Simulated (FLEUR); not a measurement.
# Energy of YTe along an even scaling of the cell

System: YTe (Fm-3m, 2 atoms in the cell).
Method: Kohn-Sham DFT of a periodic cell, PBE, all-electron, no spin polarisation (FLEUR MaX-R8.1 (later development tree)).

The 7 runs differ only in the geometry, by an even scaling of the cell at fixed fractional positions. The structure derives from an entry of the Crystallography Open Database.

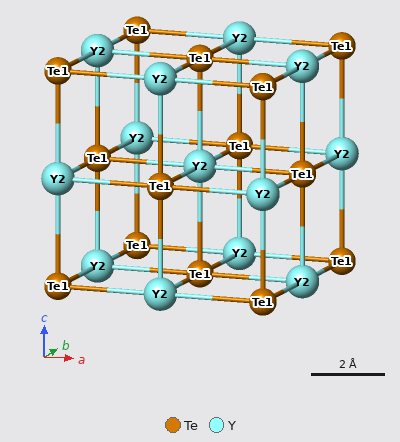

Figure 1. The structure of run 4 (ball-and-stick view of the cell 4 times as large as that of the calculation, set on its symmetry axes, seen slightly off an axis; atoms are numbered from 1 in the order of the input).

### Input of run 4
```
<?xml version="1.0" encoding="UTF-8" standalone="no"?>
<fleurInput fleurInputVersion="0.39">
   <comment>
      YTe                                                                                                 
   </comment>
   <calculationSetup>
      <cutoffs Kmax="4.1" Gmax="12.7" GmaxXC="12.7" numbands="0"/>
      <scfLoop itmax="60" minDistance="0.00001" maxIterBroyd="15" imix="Anderson" alpha="0.05" precondParam="0.0" spinf="2.0" sdNocoIR="T"/>
      <coreElectrons ctail="T" frcor="F" kcrel="0" coretail_lmax="0"/>
      <xcFunctional name="pbe" relativisticCorrections="F"/>
      <magnetism jspins="1"/>
      <soc l_soc="F" theta="0.0" phi="0.0" spav="F"/>
      <expertModes spex="0" secvar="F"/>
      <geometryOptimization l_f="T" forcealpha="1.0" forcemix="BFGS" epsdisp="0.0005" epsforce="0.0002"/>
      <ldaU l_linMix="F" mixParam="0.05" spinf="1.0"/>
   </calculationSetup>
   <cell>
      <bzIntegration valenceElectrons="33.0" mode="hist" fermiSmearingEnergy="0.00183747">
         <kPointListSelection listName="default-1"/>
         <!-- k-points included here -->
         <xi:include xmlns:xi="http://www.w3.org/2001/XInclude" href="kpts.xml"> </xi:include>
      </bzIntegration>
      <!-- symmetry operations included here -->
      <xi:include xmlns:xi="http://www.w3.org/2001/XInclude" href="sym.xml"> </xi:include>
      <bulkLattice scale="1.0">
         <bravaisMatrix>
            <row-1>    0.0000000000000000     5.7447674187839999     5.7447674187839999</row-1>
            <row-2>    5.7447674187839999     0.0000000000000000     5.7447674187839999</row-2>
            <row-3>    5.7447674187839999     5.7447674187839999     0.0000000000000000</row-3>
         </bravaisMatrix>
      </bulkLattice>
   </cell>
   <atomSpecies>
      <species name="Tellurium (Te)" element="Te" atomicNumber="52">
         <mtSphere radius="2.44" gridPoints="833" logIncrement="0.016"/>
         <atomicCutoffs lmax="10" lnonsphr="8"/>
         <electronConfig flipSpins="F">
            <coreConfig>(1s1/2) (2s1/2) (2p1/2) (2p3/2) (3s1/2) (3p1/2) (3p3/2) (4s1/2) (3d3/2) (3d5/2)</coreConfig>
            <valenceConfig>(4p1/2) (4p3/2) (5s1/2) (4d3/2) (4d5/2) (5p1/2) (5p3/2)</valenceConfig>
            <stateOccupation state="(5p1/2)" spinUp="0.666667" spinDown="0.666667"/>
            <stateOccupation state="(5p3/2)" spinUp="1.333333" spinDown="1.333333"/>
         </electronConfig>
         <energyParameters s="5" p="5" d="5" f="4"/>
         <lo type="SCLO" l="1" n="4" eDeriv="0"/>
         <lo type="SCLO" l="1" n="4" eDeriv="1"/>
         <lo type="SCLO" l="2" n="4" eDeriv="0"/>
         <lo type="SCLO" l="2" n="4" eDeriv="1"/>
         <lo type="SCLO" l="0" n="5" eDeriv="2"/>
         <lo type="SCLO" l="3" n="4" eDeriv="2"/>
      </species>
      <species name="Yttrium (Y)" element="Y" atomicNumber="39">
         <mtSphere radius="2.66" gridPoints="879" logIncrement="0.014"/>
         <atomicCutoffs lmax="11" lnonsphr="8"/>
         <electronConfig flipSpins="F">
            <coreConfig>(1s1/2) (2s1/2) (2p1/2) (2p3/2) (3s1/2) (3p1/2) (3p3/2) (3d3/2) (3d5/2)</coreConfig>
            <valenceConfig>(4s1/2) (4p1/2) (4p3/2) (5s1/2) (4d3/2) (4d5/2)</valenceConfig>
            <stateOccupation state="(4d3/2)" spinUp="0.200000" spinDown="0.200000"/>
            <stateOccupation state="(4d5/2)" spinUp="0.300000" spinDown="0.300000"/>
         </electronConfig>
         <energyParameters s="5" p="5" d="4" f="4"/>
         <lo type="SCLO" l="0" n="4" eDeriv="0"/>
         <lo type="SCLO" l="1" n="4" eDeriv="0"/>
         <lo type="SCLO" l="1" n="4" eDeriv="1"/>
         <lo type="SCLO" l="2" n="4" eDeriv="2"/>
         <lo type="SCLO" l="3" n="4" eDeriv="2"/>
      </species>
   </atomSpecies>
   <atomGroups>
      <atomGroup species="Tellurium (Te)">
         <relPos label="                   1">.0000000000 .0000000000 .0000000000</relPos>
         <force calculate="T" relaxXYZ="TTT"/>
      </atomGroup>
      <atomGroup species="Yttrium (Y)">
         <relPos label="                   2">1.000/2.000 1.000/2.000 1.000/2.000</relPos>
         <force calculate="T" relaxXYZ="TTT"/>
      </atomGroup>
   </atomGroups>
   <output dos="F" band="F" slice="F">
      <checks vchk="F" cdinf="F"/>
      <bandDOS minEnergy="-.5*Htr" maxEnergy="0.5*Htr" sigma="0.015" storeEVData="T"/>
      <vacuumDOS vacdos="F" integ="F" star="F" nstars="0" locx1="0.0" locy1="0.0" locx2="0.0" locy2="0.0" nstm="0" tworkf="0.0"/>
      <unfoldingBand unfoldBand="F" supercellX="1" supercellY="1" supercellZ="1"/>
      <plotting iplot="0" polar="F">
         <plot TwoD="T" vec1="  1.0  0.0  0.0" vec2="  0.0  1.0  0.0" vec3="  0.0  0.0  1.0" zero="  0.0  0.0  0.0" file="plot"/>
      </plotting>
      <chargeDensitySlicing numkpt="0" minEigenval="0.0" maxEigenval="0.0" nnne="0" pallst="F"/>
      <specialOutput eonly="F"/>
      <moessbauerParams electricFieldGradient="T" isomerShift="T" coreHyperfine="T" valenceHyperfine="T"/>
      <magneticCircularDichroism mcd="F" energyLo="-10.0" energyUp="0.0"/>
   </output>
  <!-- We include the file relax.xml here to enable relaxations (see documentation) -->
  <xi:include xmlns:xi="http://www.w3.org/2001/XInclude" href="relax.xml"> <xi:fallback/> </xi:include>
</fleurInput>
```

Command:
```bash
inpgen -f crystal.txt -profile fastHighL; fleur_MPI
```

Lattice vectors (Å) and fractional positions of run 4:
```
   0.000000    3.040000    3.040000
   3.040000    0.000000    3.040000
   3.040000    3.040000    0.000000
Te  0.000000  0.000000  0.000000
Y   0.500000  0.500000  0.500000
```

Run 5 has the same physical settings and fractional positions; its lattice vectors (Å) are:
```
   0.000000    3.060133    3.060133
   3.060133    0.000000    3.060133
   3.060133    3.060133    0.000000
```

### Results, with one run withheld

| run | volume per atom (Å³) | free energy per atom, from the lowest run given (meV) |
| --- | --- | --- |
| 1 | 26.409 | 69.34 |
| 2 | 26.971 | 43.76 |
| 3 | 27.533 | 24.71 |
| 4 | 28.094 | 11.39 |
| 5 | 28.656 | ? |
| 6 | 29.218 | 0.00 |
| 7 | 29.780 | 0.95 |

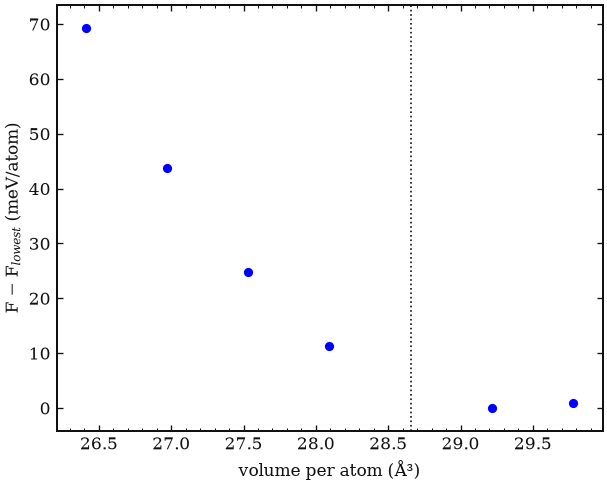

Figure 2. Free energy per atom of the runs given; the dotted line marks run 5.

Estimate the energy of run 5 from the others.

A cubic polynomial in V^(−2/3) (the Birch–Murnaghan form), fitted to the 6 runs given, misses them by at most 0.03 meV per atom. With x = V^(−2/3) − 0.10856 Å⁻², it reads F = 14.135 + 8170.6 x + 1.1743e+06 x² + 1.5932e+06 x³ (meV per atom). At run 5 it gives 3.34 meV per atom, and the run itself gives 3.35. The fit has its minimum at 29.368 Å³ per atom, where V d²F/dV² gives 62 GPa: the bulk modulus at this level, since symmetry fixes the shape and the positions.

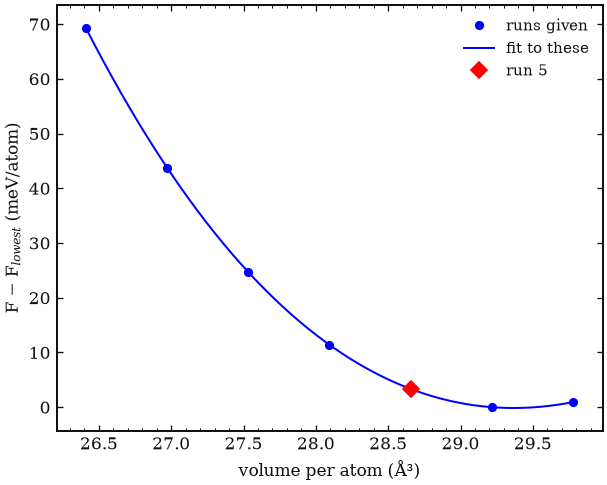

Figure 3. The fit and the withheld run.

### Output (run 5)
```
Welcome to FLEUR        (www.flapw.de)
      MaX-Release 8.1          (www.max-centre.eu)

 ========== k-point set info ==========
 Selected k-point list: default-1
 k-point list type: mesh
 8 x 8 x 8
 Number of k points: 29

 ------------Calculation Setup---------------------------
 Number of MPI-tasks      :            1
 Number of PE/node        :            1
 Number of OMP-threads    :            1
 Most efficient MPI parallelization for:
           1          29
 Additional eigenvalue parallelization possible
 Number of basis functions:          548
 Approximate size of matrices (H+S) per k-point:         0.004 GB
 --------------------------------------------------------

 Iteration:     1   Distance:       4.19926275 me/bohr^3

 Iteration:     2   Distance:       3.94294687 me/bohr^3

 Iteration:     3   Distance:       1.42483028 me/bohr^3

 Iteration:     4   Distance:       0.63244620 me/bohr^3

 Iteration:     5   Distance:       0.52524890 me/bohr^3

 Iteration:     6   Distance:       0.06118783 me/bohr^3

 Iteration:     7   Distance:       0.04279237 me/bohr^3

 Iteration:     8   Distance:       0.01710983 me/bohr^3

 Iteration:     9   Distance:       0.00206966 me/bohr^3

 Iteration:    10   Distance:       0.00207619 me/bohr^3

 Iteration:    11   Distance:       0.00031351 me/bohr^3

 Iteration:    12   Distance:       0.00011191 me/bohr^3

 Iteration:    13   Distance:       0.00007717 me/bohr^3

 Iteration:    14   Distance:       0.00000432 me/bohr^3

 ********************************************************************
 Run finished successfully
 Stop message:
   all done
 ********************************************************************
```

Wall times with 2 atoms in the input: PBE equation of state (6 runs), 36 to 41 s each; PBE single point, 59 s. They ran on one thread of Arm Neoverse V2. The times give a sense of scale, and aren't a controlled comparison. The hosts were shared with other jobs, which can slow a run.
